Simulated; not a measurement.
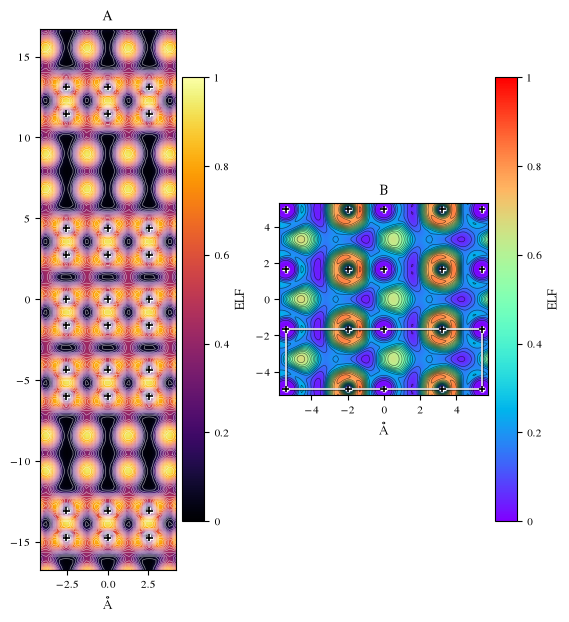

The ELF of 2 systems, each on a plane through atoms (crosses mark nuclei in the plane).

Theory: DFT PBE, scalar-relativistic, plane waves, PAW.

System 1: InGa$_{3}$N$_{4}$, the (11̄0) plane of the conventional cell. Space group P3m1; a structure from a database of computed crystals, not necessarily the ambient phase; PAW files of the earlier set (soft_1).

System 2: C, the (010) plane of the conventional cell. Space group R-3m; a point of a scan over the structure, not its minimum; computed pressure about −33 GPa in this cell; PAW files of the earlier set (soft_1).

```cif
data_structure
_symmetry_space_group_name_H-M 'P 1'
_symmetry_Int_Tables_number 1
_cell_length_a 2.5700
_cell_length_b 2.5700
_cell_length_c 32.7598
_cell_angle_alpha 90.000
_cell_angle_beta 90.000
_cell_angle_gamma 120.000
_cell_volume 187.39
loop_
_atom_site_label
_atom_site_type_symbol
_atom_site_fract_x
_atom_site_fract_y
_atom_site_fract_z
_atom_site_occupancy
C1 C 0.00000 0.00000 0.02483 1
C2 C 0.66667 0.33333 0.35816 1
C3 C 0.33333 0.66667 0.69149 1
C4 C 0.66667 0.33333 0.30851 1
C5 C 0.33333 0.66667 0.64184 1
C6 C 0.00000 0.00000 0.97517 1
C7 C 0.00000 0.00000 0.10868 1
C8 C 0.66667 0.33333 0.44201 1
C9 C 0.33333 0.66667 0.77535 1
C10 C 0.66667 0.33333 0.22465 1
C11 C 0.33333 0.66667 0.55799 1
C12 C 0.00000 0.00000 0.89132 1
C13 C 0.00000 0.00000 0.15837 1
C14 C 0.66667 0.33333 0.49170 1
C15 C 0.33333 0.66667 0.82503 1
C16 C 0.66667 0.33333 0.17497 1
C17 C 0.33333 0.66667 0.50830 1
C18 C 0.00000 0.00000 0.84163 1
C19 C 0.33333 0.66667 0.04153 1
C20 C 0.00000 0.00000 0.37486 1
C21 C 0.66667 0.33333 0.70819 1
C22 C 0.33333 0.66667 0.29181 1
C23 C 0.00000 0.00000 0.62514 1
C24 C 0.66667 0.33333 0.95847 1
C25 C 0.33333 0.66667 0.09199 1
C26 C 0.00000 0.00000 0.42532 1
C27 C 0.66667 0.33333 0.75865 1
C28 C 0.33333 0.66667 0.24135 1
C29 C 0.00000 0.00000 0.57468 1
C30 C 0.66667 0.33333 0.90801 1
```

Q: Match each panel to its system.

A: Panel A is system 2, C: the plane holds C. C–C (1.63 Å): the ELF peaks at about 0.95 between the atoms; localised, covalent bonding. Panel B is system 1, InGa$_{3}$N$_{4}$: the plane holds In, Ga and N. Ga–N (1.97 Å): the ELF peaks at about 0.85 in the valence shell of N, 0.7 Å from its nucleus, and is about 0.50 at the midpoint.

Wall-clock times: PBE single point (10 atoms), 36 s on 2 threads; PBE cell relaxation (8 atoms), 75 s on 4 threads. They ran on Arm Neoverse N1. Launch command of the longer: `dft run input.yaml --threads 4 --pin off --max-ram 8192MiB --backend cpu --events-out ev --progress --plain --runs-dir out`. This isn't a like-for-like benchmark. The hosts were shared with other jobs. The program was a development build.
